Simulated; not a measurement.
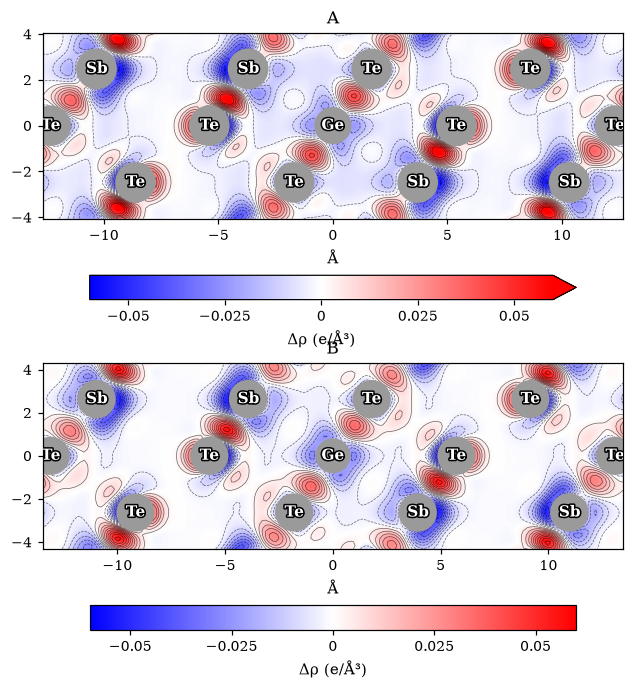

GeSb4Te7: deformation density on the (110) plane of the conventional cell at two volumes, with the same fractional coordinates and one colour scale. Grey discs cover the cores.

Space group P-3m1. The cell comes from a database of computed structures, not from a measurement.

Computed with an electronic-structure code, DFT PBE, scalar-relativistic, plane waves, PAW.

> How do the two volumes compare, and how does the bonding charge respond?

B is the larger cell: B has 120 % of the volume of A. From A to B, Ge–Te goes from 3.00 to 3.19 Å, and Δρ at its midpoint from +0.04 to +0.03 e/Å³. From A to B, Sb–Te goes from 3.00 to 3.19 Å, and Δρ at its midpoint from +0.07 to +0.05 e/Å³. The pressure is 0.8 GPa in A and −5.3 GPa in B. Bader charges in A: Ge +0.42, Sb +0.56 and Te −0.47 to −0.32 e; in B: Ge +0.48, Sb +0.56 and Te −0.48 to −0.31 e. The rearranged charge is 0.14 e an atom in A and 0.15 e in B. The scaled cell isn't relaxed: forces reach 1.0 eV/Å.

Cost: of two timed runs behind this (inputs of 12 atoms), the shorter needed 40 s of wall time and the longer 45 s, on 2 threads of Intel Xeon 6975P-C (Granite Rapids). The hosts were shared, so the times are rough. The program was a development build.
